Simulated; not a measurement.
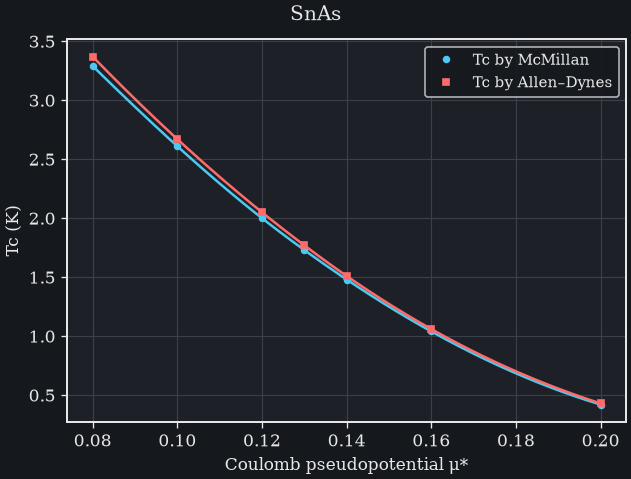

Figure. Tc by McMillan and Tc by Allen–Dynes against Coulomb pseudopotential μ* for SnAs, space group Fm-3m (No. 225).

The Tc by McMillan falls from 3.29 K at Coulomb pseudopotential μ* 0.08 to 0.42 K at 0.20. The Tc by Allen–Dynes falls from 3.37 K at Coulomb pseudopotential μ* 0.08 to 0.43 K at 0.20. The electron-phonon coupling λ is 0.553. The logarithmic mean phonon energy is 12.7 meV. The density of states at the Fermi level, per spin, is 0.336 1/eV/cell.

Calculation: plane-wave density functional theory, PAW datasets, Methfessel-Paxton smearing 0.2 eV: electron-phonon coupling from a displaced supercell and closed forms of the transition temperature against the Coulomb pseudopotential; spin fluctuations left out. Level: PBE, no spin polarisation.

PAW set soft_2; wave cutoff 420 eV; k mesh 10×10×10; supercell (2, 2, 2); fine mesh 20×20×20.

Cell as given: a = 4.104 Å, b = 4.104 Å, c = 4.104 Å, α = 60.00°, β = 60.00°, γ = 60.00°; 2 atoms.

Limits of the calculation: no spin-orbit coupling, which matters for these elements; not converged in the fine mesh; small supercell, couplings not converged in it.

Time and hardware: the PBE phonon run behind this took 2.1 min of wall time on 8 threads of Intel Xeon at 2.5 GHz (Skylake/Cascade Lake), with a peak memory of 2.8 GiB. Command: `dft run input.yaml --threads 8 --pin off --max-ram 15360MiB --backend cpu --events-out ev --progress --plain --runs-dir out`. The host was shared with other jobs. The program was a development build.
